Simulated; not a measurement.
Run report: Mo$_{8}$Te$_{16}$H, geometry relaxation (part 1 of 4)

Mo$_{8}$Te$_{16}$H (defect cell, 25 atoms in the cell), computed with DFT PBE, scalar-relativistic, plane waves, PAW, spin-polarised.

The structure derives from a Materials Project entry. It belongs to a series of runs on one base structure; here: H interstitial, charge +0, atoms relaxed at the host's cell. Figures and captions count atoms from 1; the log counts them from 0 in places.

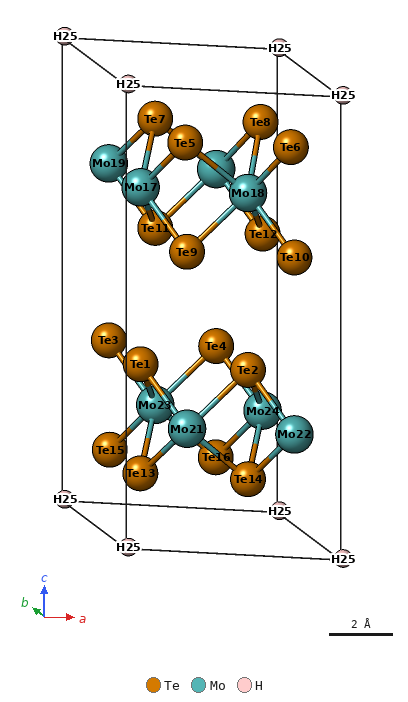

Fig. 1: The structure as given in the input (ball-and-stick view of the cell of the calculation, seen slightly off an axis; atoms are numbered from 1 in the order of the input). An atom can appear more than once, as a periodic image.

**Results in brief**

| quantity | value |
| --- | --- |
| outcome | converged |
| electrons treated | 369 |
| free energy | −151348.5993 eV |
| Fermi energy | 11.003 eV |
| gap on the k-point mesh | 0.20 eV |
| net moment of the cell | 0.50 μB |
| integrated absolute moment | 0.73 μB |
| final volume | 671.84 Å³ |
| largest force (length of the vector) at the end | 0.009 eV/Å |
| hardware | 4 threads of Intel Xeon @ 2.90GHz (Ice Lake), 192 GiB of memory available, shared host |
| wall time | 12 min (CPU time 45 min) |
| peak memory | 3.9 GiB |

**Notes**

The mesh needn't hold the band edges, so the true gap of this method can differ. The k-point mesh may be coarse for a cell of this size, so the results may not be converged.

**Input file**
```yaml
crystal:
  lattice:
    - [3.5566633053, -6.16032155, 0.0]
    - [-7.1133266104, -1.0e-10, 0.0]
    - [0.0, 0.0, -15.3316102852]
  atoms:
    - { symbol: Te, position: [0.1666666667, 0.3333333333, 0.3679298312] }
    - { symbol: Te, position: [0.6666666667, 0.3333333333, 0.3679298312] }
    - { symbol: Te, position: [0.1666666667, 0.8333333333, 0.3679298312] }
    - { symbol: Te, position: [0.6666666667, 0.8333333333, 0.3679298312] }
    - { symbol: Te, position: [0.3227408004, 0.1598910102, 0.8683729215], spin: 0.143 }
    - { symbol: Te, position: [0.8182936567, 0.1711661703, 0.8695880594], spin: 0.143 }
    - { symbol: Te, position: [0.3333333333, 0.6666666667, 0.8679298312] }
    - { symbol: Te, position: [0.8200881259, 0.654010186, 0.8741641993], spin: 0.143 }
    - { symbol: Te, position: [0.3333333333, 0.1666666667, 0.6320701688] }
    - { symbol: Te, position: [0.8333333333, 0.1666666667, 0.6320701688] }
    - { symbol: Te, position: [0.3333333333, 0.6666666667, 0.6320701688] }
    - { symbol: Te, position: [0.8333333333, 0.6666666667, 0.6320701688] }
    - { symbol: Te, position: [0.1671264248, 0.339313928, 0.1317641246], spin: 0.143 }
    - { symbol: Te, position: [0.6666666667, 0.3333333333, 0.1320701688] }
    - { symbol: Te, position: [0.174754652, 0.8457256756, 0.1307598698], spin: 0.143 }
    - { symbol: Te, position: [0.666136284, 0.838376242, 0.1271567098], spin: 0.143 }
    - { symbol: Mo, position: [0.1666666667, 0.3333333333, 0.75] }
    - { symbol: Mo, position: [0.6666666667, 0.3333333333, 0.75] }
    - { symbol: Mo, position: [0.1666666667, 0.8333333333, 0.75] }
    - { symbol: Mo, position: [0.6666666667, 0.8333333333, 0.75] }
    - { symbol: Mo, position: [0.3333333333, 0.1666666667, 0.25] }
    - { symbol: Mo, position: [0.8333333333, 0.1666666667, 0.25] }
    - { symbol: Mo, position: [0.3333333333, 0.6666666667, 0.25] }
    - { symbol: Mo, position: [0.8333333333, 0.6666666667, 0.25] }
    - { symbol: H, position: [0.0104967683, -0.0020727107, 0.0038630582], spin: 0.143 }
  host:
    lattice:
      - [3.5566633052, 0.0, 0.0]
      - [-1.7783316526, 3.080160775, 0.0]
      - [0.0, 0.0, 15.3316102852]
    atoms:
      - { symbol: Te, position: [0.3333333333, 0.6666666667, 0.6320701688] }
      - { symbol: Te, position: [0.6666666667, 0.3333333333, 0.1320701688] }
      - { symbol: Te, position: [0.6666666667, 0.3333333333, 0.3679298312] }
      - { symbol: Te, position: [0.3333333333, 0.6666666667, 0.8679298312] }
      - { symbol: Mo, position: [0.3333333333, 0.6666666667, 0.25] }
      - { symbol: Mo, position: [0.6666666667, 0.3333333333, 0.75] }
basis:
  ecutwfc: 420
  xc_grid: 2
kpoints:
  mp_grid: { grid: [2, 2, 2], shift: [0.0, 0.0, 0.0] }
hamiltonian:
  xc: pbe
scf:
  occupations: { method: gaussian, width: 0.01 }
output:
  forces: true
  stress: false
  eigenvalues: true
  populations: true
  charged_corrections:
    defect_position: [0.0, 0.0, 0.0]
    epsilon: [[19.933, 0.0, 0.0], [0.0, 19.933, 0.0], [0.0, 0.0, 6.4737]]
  write_density: true
  write_potential: true
  elf: true
  volumetric_format: npy
magnetization:
  spin_polarized: true
relax:
  adjacent_minimum: "off"
  f_tol: 0.025
  max_steps: 45
```

Run as:
```bash
dft run input.yaml --threads 4 --pin off --max-ram 10240MiB --backend cpu --events-out ev --progress --plain --runs-dir out
```

**Log**
```
Engine: dft, x86_64-unknown-linux-gnu
Pseudopotentials: kind: paw
Pseudopotential: Te, paw, valence charge 16, recommended cutoff 420 eV (normal), Te.paw
Pseudopotential: Mo, paw, valence charge 14, recommended cutoff 420 eV (normal), Mo.paw
Pseudopotential: H, paw, valence charge 1, recommended cutoff 420 eV (normal), H.paw
Functional definition: PBE
  parameter kappa = 0.804
  parameter beta = 0.06672455060314922
  exchange = pbe_x(kappa = kappa, mu = beta*pi^2/3)
  correlation = pbe_c(beta = beta)
Crystal: 25 atoms, lattice volume = 671.837 Å³
Basis set: ecut = 420 eV, 13065 PW (Γ), exchange–correlation on 96×96×216 points (8 copies of the dense FFT grid, shifted against one another)
Bands: 223, of which v1, the nominal top of the filled ones, is band 185 counted from 1 (184 counted from 0)
Symmetry: 1 space group operations
Space group: P1 (ITA 1), of the structure as read, at distance tolerance 8.8e-5 Å
Magnetic group: BNS 1.1 (UNI 1), of the structure as read, at distance tolerance 8.8e-5 Å
k-points: 8
Non-local potential: Te, projectors of the file, l = 0: 2, l = 1: 2, l = 2: 2, l = 3: 2
Non-local potential: Mo, projectors of the file, l = 0: 3, l = 1: 2, l = 2: 2, l = 3: 1
Non-local potential: H, projectors of the file, l = 0: 2, l = 1: 1
PAW form: soft (Blöchl's): semilocal exchange-correlation on the pseudo side does not see the compensation charge
PAW one-centre angular grid: Te, 590 points (default); XC on 64 Gauss nodes
PAW one-centre angular grid: Mo, 590 points (default); XC on 64 Gauss nodes
PAW one-centre angular grid: H, 110 points (default); XC on 64 Gauss nodes
Starting moments: Σ|m| = 1.001 μB on 7 of 25 sites
Initial wavefunctions: pseudopotential atomic-orbital guess
Functional: x = pbe(κ = 0.804, μ = 0.2195149727645171), c = pbe(β = 0.06672455060314922)
SCF iter   1: F=—  HF=-151352.499194 eV  |F-HF|=—  |Δ(HF+E_count)|=         —  Δρ=2.33e-2 (↑2.32e-2 ↓2.33e-2)  dr2=1.99e1  dr2_m=8.43e-3  M=0.500 μB ∫|m|=0.571 μB  β_m=0.30  ethr=3.10e-3  ⟨swp⟩=6.0  Hψ=12889  notcnv=0  defer=9
Mixer restart at iter 1: flushing history
preconditioner: auto → Resta (q_TF=auto, 2.469 Å⁻¹)  ε∞=6.4  [insulator: Δε(μ)=0.038 eV  Ē_g=7.401 eV  σ=0.010 eV  W_gap=0.59  n_scr=174 (ndim 8)  ℏωp=17.3 eV  f_vac=0.079  D(μ)=20.53/eV (n_scr^D=148)  ε∞_Penn≈6.4]
spin=Collinear: Resta preconditioning applied to the charge; magnetization (m = ρ↑ − ρ↓) channel mixes plain (no charge-response kernel on spin).
SCF iter   2: F=—  HF=-151349.583888 eV  |F-HF|=—  |Δ(HF+E_count)|=    2.92e0  Δρ=1.25e-2 (↑1.25e-2 ↓1.25e-2)  dr2=6.67e0  dr2_m=6.71e-3  M=0.500 μB ∫|m|=0.580 μB  β_m=0.42  ethr=3.10e-3  ⟨swp⟩=2.0  Hψ=4628  notcnv=0  defer=482
SCF iter   3: F=—  HF=-151348.356031 eV  |F-HF|=—  |Δ(HF+E_count)|=    1.23e0  Δρ=6.50e-3 (↑6.47e-3 ↓6.50e-3)  dr2=2.03e0  dr2_m=3.06e-3  M=0.500 μB ∫|m|=0.586 μB  β_m=0.70  ethr=1.81e-3  ⟨swp⟩=2.0  Hψ=4459  notcnv=0  defer=482
SCF iter   4: F=—  HF=-151348.067473 eV  |F-HF|=—  |Δ(HF+E_count)|=   2.89e-1  Δρ=4.47e-3 (↑4.43e-3 ↓4.47e-3)  dr2=1.59e0  dr2_m=4.25e-4  M=0.501 μB ∫|m|=0.627 μB  β_m=0.53  ethr=5.50e-4  ⟨swp⟩=2.8  Hψ=4610  notcnv=0  defer=482
SCF iter   5: F=—  HF=-151347.956587 eV  |F-HF|=—  |Δ(HF+E_count)|=   1.11e-1  Δρ=1.26e-3 (↑1.23e-3 ↓1.26e-3)  dr2=7.91e-2  dr2_m=3.52e-4  M=0.502 μB ∫|m|=0.636 μB  β_m=0.63  ethr=4.32e-4  ⟨swp⟩=2.8  Hψ=4198  notcnv=0  defer=484
SCF iter   6: F=—  HF=-151347.962367 eV  |F-HF|=—  |Δ(HF+E_count)|=         —  Δρ=6.94e-4 (↑6.94e-4 ↓5.84e-4)  dr2=2.28e-2  dr2_m=5.47e-4  M=0.554 μB ∫|m|=0.708 μB  β_m=0.63  ethr=2.14e-5  ⟨swp⟩=2.8  Hψ=4049  notcnv=0  defer=484
SCF iter   7: F=—  HF=-151347.967752 eV  |F-HF|=—  |Δ(HF+E_count)|=   5.39e-3  Δρ=1.07e-3 (↑1.06e-3 ↓1.07e-3)  dr2=2.98e-2  dr2_m=4.52e-3  M=0.743 μB ∫|m|=0.892 μB  β_m=0.54  ethr=6.18e-6  ⟨swp⟩=3.2  Hψ=4608  notcnv=0  defer=484
SCF iter   8: F=—  HF=-151347.969552 eV  |F-HF|=—  |Δ(HF+E_count)|=   1.80e-3  Δρ=1.44e-3 (↑1.44e-3 ↓1.16e-3)  dr2=3.82e-3  dr2_m=9.98e-3  M=0.889 μB ∫|m|=1.033 μB  β_m=0.17  ethr=6.18e-6  ⟨swp⟩=2.0  Hψ=3979  notcnv=0  defer=484
SCF iter   9: F=-151347.999118 eV  HF=-151347.980783 eV  |F-HF|=1.83e-2  |Δ(HF+E_count)|=   1.12e-2  Δρ=1.55e-3 (↑1.55e-3 ↓1.37e-3)  dr2=2.24e-3  dr2_m=1.28e-2  M=1.000 μB ∫|m|=1.160 μB  β_m=0.13  ethr=1.03e-6  ⟨swp⟩=2.3  Hψ=4755  notcnv=0  defer=484
SCF iter  10: F=-151348.004452 eV  HF=-151347.991465 eV  |F-HF|=1.30e-2  |Δ(HF+E_count)|=   1.07e-2  Δρ=1.22e-3 (↑1.22e-3 ↓1.21e-3)  dr2=1.99e-3  dr2_m=8.76e-3  M=1.000 μB ∫|m|=1.193 μB  β_m=0.64  ethr=6.08e-7  ⟨swp⟩=2.6  Hψ=4718  notcnv=0  defer=484
SCF iter  11: F=-151348.009654 eV  HF=-151348.006059 eV  |F-HF|=3.59e-3  |Δ(HF+E_count)|=   1.46e-2  Δρ=8.37e-4 (↑8.37e-4 ↓7.38e-4)  dr2=2.69e-3  dr2_m=3.57e-3  M=1.000 μB ∫|m|=1.257 μB  β_m=0.82  ethr=5.39e-7  ⟨swp⟩=3.0  Hψ=5797  notcnv=0  defer=484
SCF iter  12: F=-151348.014078 eV  HF=-151348.013624 eV  |F-HF|=4.54e-4  |Δ(HF+E_count)|=   7.57e-3  Δρ=5.09e-4 (↑5.09e-4 ↓3.73e-4)  dr2=1.50e-3  dr2_m=1.06e-3  M=1.000 μB ∫|m|=1.319 μB  β_m=0.79  ethr=5.39e-7  ⟨swp⟩=3.0  Hψ=6461  notcnv=0  defer=484
SCF iter  13: F=-151348.014645 eV  HF=-151348.016046 eV  |F-HF|=1.40e-3  |Δ(HF+E_count)|=   2.42e-3  Δρ=2.68e-4 (↑2.68e-4 ↓2.50e-4)  dr2=2.00e-3  dr2_m=2.42e-4  M=1.000 μB ∫|m|=1.356 μB  β_m=0.64  ethr=4.07e-7  ⟨swp⟩=3.0  Hψ=5131  notcnv=0  defer=484
SCF iter  14: F=-151348.016444 eV  HF=-151348.016498 eV  |F-HF|=5.42e-5  |Δ(HF+E_count)|=   4.52e-4  Δρ=1.26e-4 (↑1.26e-4 ↓8.98e-5)  dr2=2.07e-4  dr2_m=4.92e-5  M=1.000 μB ∫|m|=1.376 μB  β_m=0.65  ethr=4.07e-7  ⟨swp⟩=2.0  Hψ=4583  notcnv=0  defer=484
SCF iter  15: F=-151348.016623 eV  HF=-151348.016634 eV  |F-HF|=1.14e-5  |Δ(HF+E_count)|=   1.36e-4  Δρ=3.30e-5 (↑2.93e-5 ↓3.30e-5)  dr2=4.70e-5  dr2_m=1.37e-6  M=1.000 μB ∫|m|=1.395 μB  β_m=0.77  ethr=5.60e-8  ⟨swp⟩=2.8  Hψ=5135  notcnv=0  defer=484
SCF iter  16: F=-151348.016627 eV  HF=-151348.016645 eV  |F-HF|=1.83e-5  |Δ(HF+E_count)|=   1.08e-5  Δρ=2.61e-5 (↑2.61e-5 ↓2.22e-5)  dr2=2.52e-5  dr2_m=1.12e-6  M=1.000 μB ∫|m|=1.393 μB  β_m=0.68  ethr=1.27e-8  ⟨swp⟩=2.0  Hψ=4596  notcnv=0  defer=484
SCF iter  17: F=-151348.016640 eV  HF=-151348.016647 eV  |F-HF|=6.67e-6  |Δ(HF+E_count)|=   1.59e-6  Δρ=1.42e-5 (↑1.42e-5 ↓1.15e-5)  dr2=9.82e-6  dr2_m=1.21e-7  M=1.000 μB ∫|m|=1.395 μB  β_m=0.62  ethr=6.82e-9  ⟨swp⟩=2.0  Hψ=4471  notcnv=0  defer=484
SCF iter  18: F=-151348.016647 eV  HF=-151348.016647 eV  |F-HF|=1.64e-7  |Δ(HF+E_count)|=   1.92e-7  Δρ=5.90e-6 (↑5.90e-6 ↓4.85e-6)  dr2=1.34e-6  dr2_m=3.35e-8  M=1.000 μB ∫|m|=1.395 μB  ethr=2.66e-9  ⟨swp⟩=15.0  Hψ=28505  notcnv=0
at 2 of the mixer's solves, the last at iteration 9, it left a direction of its history that read negative out of its fit and stepped the other way along it
SCF 1 converged in 18 iterations: F = -151348.016647 eV  dr2 = 1.34e-6
  greatest PAW one-centre occupation: 0.998 electrons in one spin orbital (limit 2), on the Mo atom at site 22 (counted from 0), in its partial waves of l = 0
relax step   1: F+E_penalty+E_count = -151348.01664690 eV  Δ(F+E_penalty+E_count) = +0.000e0 eV  max|allowed force component| = 8.255e-1 eV/Å  Δτ_max = 0.0000 Å  (18 SCF iters, dr2 threshold 1.56e-5 eV, accepted)
Initial density: handed on by an earlier stage of this run
Starting moments: Σ|m| = 1.001 μB on 7 of 25 sites; this step starts from the density that it was given
Initial wavefunctions: those handed on with the density
iter 1 solved again at ethr=8.65e-5 eV; its pass at ethr=3.10e-3 eV (dr2=3.19e-1 eV) is discarded
SCF iter   1: F=—  HF=-151348.016853 eV  |F-HF|=—  |Δ(HF+E_count)|=         —  Δρ=2.98e-3 (↑2.81e-3 ↓2.98e-3)  dr2=3.21e-1  dr2_m=5.93e-3  M=1.000 μB ∫|m|=1.381 μB  β_m=0.30  ethr=8.65e-5  ⟨swp⟩=2.0  Hψ=11576  notcnv=0  defer=499
preconditioner: auto → Resta (q_TF=auto, 2.469 Å⁻¹)  ε∞=6.8  [insulator: Δε(μ)=0.259 eV  Ē_g=7.134 eV  σ=0.010 eV  W_gap=1.00  n_scr=174 (ndim 8)  ℏωp=17.3 eV  f_vac=0.111  D(μ)=0.00/eV (n_scr^D=0)  ε∞_Penn≈6.8]
spin=Collinear: Resta preconditioning applied to the charge; magnetization (m = ρ↑ − ρ↓) channel mixes plain (no charge-response kernel on spin).
SCF iter   2: F=—  HF=-151348.003530 eV  |F-HF|=—  |Δ(HF+E_count)|=   1.33e-2  Δρ=1.91e-3 (↑1.83e-3 ↓1.91e-3)  dr2=7.43e-2  dr2_m=3.12e-3  M=1.000 μB ∫|m|=1.381 μB  β_m=0.32  ethr=8.65e-5  ⟨swp⟩=2.0  Hψ=3720  notcnv=0  defer=499
SCF iter   3: F=—  HF=-151348.006856 eV  |F-HF|=—  |Δ(HF+E_count)|=   3.33e-3  Δρ=1.32e-3 (↑1.27e-3 ↓1.32e-3)  dr2=3.22e-2  dr2_m=1.55e-3  M=1.000 μB ∫|m|=1.378 μB  β_m=0.42  ethr=2.01e-5  ⟨swp⟩=2.0  Hψ=3685  notcnv=0  defer=499
SCF iter   4: F=—  HF=-151348.011887 eV  |F-HF|=—  |Δ(HF+E_count)|=   5.03e-3  Δρ=3.98e-4 (↑3.98e-4 ↓3.79e-4)  dr2=4.88e-3  dr2_m=6.97e-5  M=1.000 μB ∫|m|=1.376 μB  β_m=0.43  ethr=8.74e-6  ⟨swp⟩=2.4  Hψ=4594  notcnv=0  defer=499
SCF iter   5: F=—  HF=-151348.011904 eV  |F-HF|=—  |Δ(HF+E_count)|=   1.69e-5  Δρ=1.52e-4 (↑1.52e-4 ↓1.52e-4)  dr2=7.83e-4  dr2_m=6.85e-6  M=1.000 μB ∫|m|=1.375 μB  β_m=0.58  ethr=1.32e-6  ⟨swp⟩=2.0  Hψ=4188  notcnv=0  defer=499
SCF iter   6: F=—  HF=-151348.011975 eV  |F-HF|=—  |Δ(HF+E_count)|=   7.16e-5  Δρ=1.18e-4 (↑1.16e-4 ↓1.18e-4)  dr2=9.13e-4  dr2_m=2.43e-6  M=1.000 μB ∫|m|=1.375 μB  β_m=0.58  ethr=2.12e-7  ⟨swp⟩=2.0  Hψ=4294  notcnv=0  defer=499
SCF iter   7: F=—  HF=-151348.011962 eV  |F-HF|=—  |Δ(HF+E_count)|=   1.38e-5  Δρ=2.76e-5 (↑2.76e-5 ↓2.76e-5)  dr2=2.83e-5  dr2_m=5.93e-7  M=1.000 μB ∫|m|=1.374 μB  β_m=0.79  ethr=2.12e-7  ⟨swp⟩=1.4  Hψ=3574  notcnv=0  defer=499
SCF iter   8: F=-151348.011977 eV  HF=-151348.011994 eV  |F-HF|=1.67e-5  |Δ(HF+E_count)|=   3.20e-5  Δρ=1.90e-5 (↑1.90e-5 ↓1.77e-5)  dr2=2.45e-5  dr2_m=1.09e-7  M=1.000 μB ∫|m|=1.374 μB  ethr=7.68e-9  ⟨swp⟩=15.5  Hψ=27998  notcnv=0
SCF 2 converged in 8 iterations: F = -151348.011977 eV  dr2 = 2.45e-5
[... from here on the iterations of each SCF are left out, up to the last one ...]
relax step   2: F+E_penalty+E_count = -151348.01197691 eV  Δ(F+E_penalty+E_count) = +4.670e-3 eV  max|allowed force component| = 9.250e-1 eV/Å  Δτ_max = 0.1902 Å  (8 SCF iters, dr2 threshold 4.26e-5 eV, rejected (line search))
[... from here on the SCF iterations and repeated set-up lines of each step are left out, up to the last step ...]
SCF 3 converged in 14 iterations: F = -151348.243356 eV  dr2 = 4.33e-8
relax step   3: F+E_penalty+E_count = -151348.24335602 eV  Δ(F+E_penalty+E_count) = -2.267e-1 eV  max|allowed force component| = 1.111e-1 eV/Å  Δτ_max = 0.0949 Å  (14 SCF iters, accepted)
SCF 4 converged in 14 iterations: F = -151348.289250 eV  dr2 = 4.81e-9
relax step   4: F+E_penalty+E_count = -151348.28924962 eV  Δ(F+E_penalty+E_count) = -4.589e-2 eV  max|allowed force component| = 1.316e-1 eV/Å  Δτ_max = 0.0972 Å  (14 SCF iters, dr2 threshold 7.71e-7 eV, accepted)
SCF 5 converged in 10 iterations: F = -151348.330129 eV  dr2 = 1.02e-6
relax step   5: F+E_penalty+E_count = -151348.33012908 eV  Δ(F+E_penalty+E_count) = -4.088e-2 eV  max|allowed force component| = 2.432e-1 eV/Å  Δτ_max = 0.1467 Å  (10 SCF iters, dr2 threshold 1.08e-6 eV, accepted)
SCF 6 converged in 11 iterations: F = -151348.438532 eV  dr2 = 4.20e-5
relax step   6: F+E_penalty+E_count = -151348.43853152 eV  Δ(F+E_penalty+E_count) = -1.084e-1 eV  max|allowed force component| = 4.648e-1 eV/Å  Δτ_max = 0.1950 Å  (11 SCF iters, dr2 threshold 5.91e-5 eV, accepted)
SCF 7 converged in 10 iterations: F = -151348.549419 eV  dr2 = 1.79e-6
relax step   7: F+E_penalty+E_count = -151348.54941882 eV  Δ(F+E_penalty+E_count) = -1.109e-1 eV  max|allowed force component| = 2.534e-1 eV/Å  Δτ_max = 0.1950 Å  (10 SCF iters, dr2 threshold 1.00e-4 eV, accepted)
SCF 8 converged in 9 iterations: F = -151348.587902 eV  dr2 = 5.60e-6
relax step   8: F+E_penalty+E_count = -151348.58790162 eV  Δ(F+E_penalty+E_count) = -3.848e-2 eV  max|allowed force component| = 2.402e-1 eV/Å  Δτ_max = 0.2000 Å  (9 SCF iters, dr2 threshold 1.91e-5 eV, accepted)
SCF 9 converged in 8 iterations: F = -151348.596879 eV  dr2 = 5.08e-6
```
